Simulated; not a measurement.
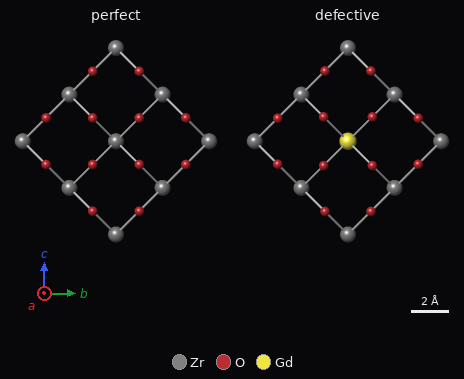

Left: perfect ZrO2. Right: the same region with one point defect, after relaxing the atoms in a supercell of 24 sites. The picture is a ball-and-stick view of the atoms within 5.4 Å of one point, in a slice 3.4 Å thick across the line of sight, seen along the a axis.

Method: DFT, PBE, plane-wave PAW, default files, scalar-relativistic. Set-up: plane-wave cutoff 420 eV; k-point mesh 3 × 3 × 3; occupations fermi dirac; smearing width 0.01 eV; collinear spin. A uniform background neutralises the charged cell. The axes drawn are those of the host's conventional cell.

> What kind of defect was made?

A zirconium atom is replaced by gadolinium.

The charge state of the cell is −1.

> What does the relaxation do around it?

In the host the Zr atom has 8 O at 2.20 Å; the Gd atom ends with 8 O at 2.30 Å. Of the host's atoms, an oxygen atom moves furthest from its site, by 0.10 Å. The cell's net moment is 7.00 μB. Relaxing the atoms from the host's sites lowers the energy by 0.92 eV.

Limits of the set-up: the periodic images lie only 7.2 Å apart, so the values are limited by the cell's size; the cell is charged, on a uniform background, and energies carry no finite-size correction.

Cost: the run behind this (24 atoms in its input) took 1.9 min (wall time) on one thread of Arm Neoverse V1. The command was `dft run input.yaml --threads 1 --pin off --max-ram 3072MiB --backend cpu --events-out ev --progress --plain --runs-dir out`. The machine was shared with other jobs. The program was a development build.
